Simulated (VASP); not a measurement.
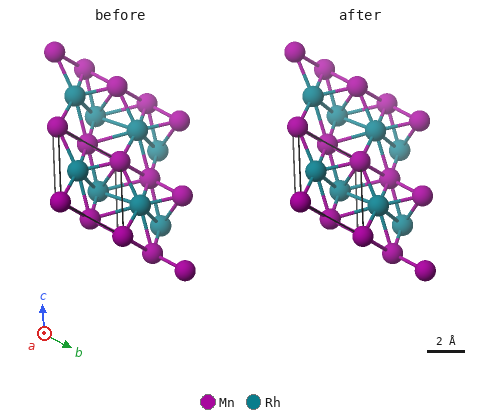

The structure of solid MnRh (set up in P1) before (left) and after (right) a relaxation, at one scale.

Style: ball-and-stick. Shown: the cell of the calculation, repeated 1 × 2 × 2 with one cell outlined, from a free direction.

The run lets the atoms move in a fixed cell.

The calculation used Kohn-Sham DFT of a periodic cell, LDA, VASP PAW LDA potentials, recommended (VASP 6.6.1).

The input:
```
SYSTEM = MnRh
ALGO = Normal
EDIFF = 1E-7
EDIFFG = -0.01
ENCUT = 520
GGA = CA
IBRION = 2
ISIF = 2
ISMEAR = 1
ISPIN = 2
LASPH = .TRUE.
LCHARG = .FALSE.
LMAXMIX = 4
LORBIT = 11
LREAL = .FALSE.
LWAVE = .FALSE.
MAGMOM = 4 4 0.6 0.6
NELM = 100
NSW = 60
PREC = Accurate
SIGMA = 0.1
```

Command:
```bash
cat potpaw_LDA.64/Mn_pv/POTCAR potpaw_LDA.64/Rh_pv/POTCAR > POTCAR
mpirun -np 1 vasp_std > vasp.out
```

Question: Describe what moved and what it gained.

Answer: The run was cut off at its time limit before it had confirmed the relaxation, so the last structure need not be the relaxed one. The atom that moves furthest is a Rh atom (0.12 Å roughly along [3 3 2]). By element the largest moves are Rh 0.12 Å, Mn 0.05 Å. The cell stays as it was. Near-neighbour distances that change, for instance: Rh–Rh 3.069 → 2.898 Å, Mn–Rh 2.373 → 2.508 Å, Rh–Rh 2.555 → 2.686 Å, Mn–Rh 2.398 → 2.513 Å. The space group stays P1 (No. 1). Over 1 geometry step the energy falls by 103 meV per atom. The largest force component goes from 1.9 to 0.8 eV/Å.

The LDA relaxation behind this (4 atoms in its input) was stopped at its time limit after 25 min of wall time on one MPI rank of AMD EPYC 9R45 (Zen 5). The host was shared with other jobs, which can slow a run.
